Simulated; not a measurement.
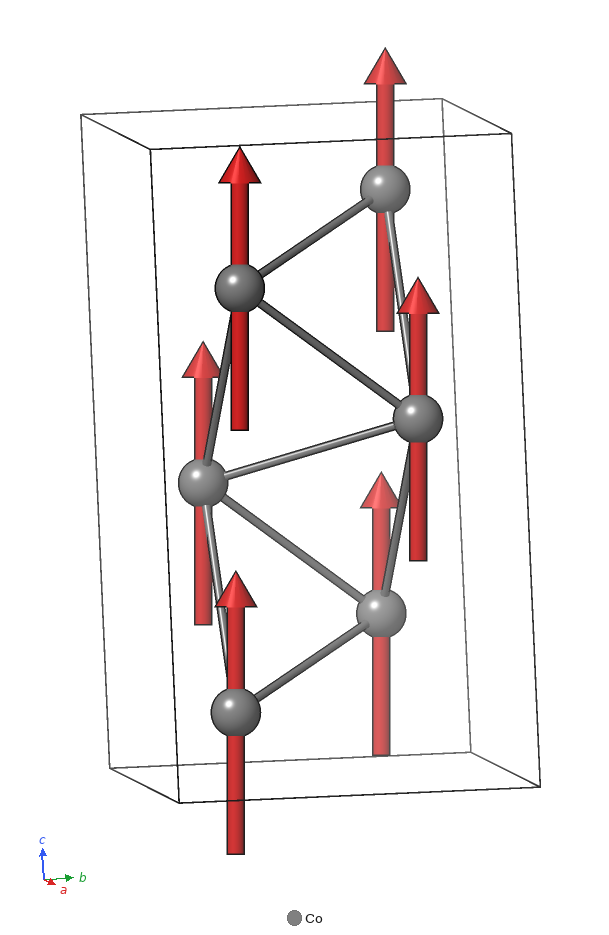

View slightly off an axis, drawn as a ball-and-stick model. The parallelepiped is the cell (the run's own, in a reduced setting). Arrows are the site magnetic moments above 0.25 μB; longer means larger, and red and blue are up and down (without spin-orbit coupling the axis itself is arbitrary).

This is the state reached for Co. Calculation details: DFT PBE, scalar-relativistic, plane waves, PAW; 420 eV cutoff, k-points about 0.19 Å⁻¹ apart, Gaussian smearing of 0.1 eV, collinear spins.

Read the magnetic state from the picture.

Ferromagnetic (within this cell). Site moments: 6 Co +1.7 μB. The net spin moment of the whole cell is 9.4 μB, including what lies between the atoms and on sites without an arrow.

The structure was taken from a structure based on an entry of the Materials Project. The cell was then strained or its atoms displaced on purpose. It was the input of a calculation with the program.

Time and hardware: the PBE single point behind this (6 atoms in its input) needed 23 s of wall time on 8 threads of Arm Neoverse V2, with a peak memory of 1.5 GiB. The host was shared, and the program was a development build.
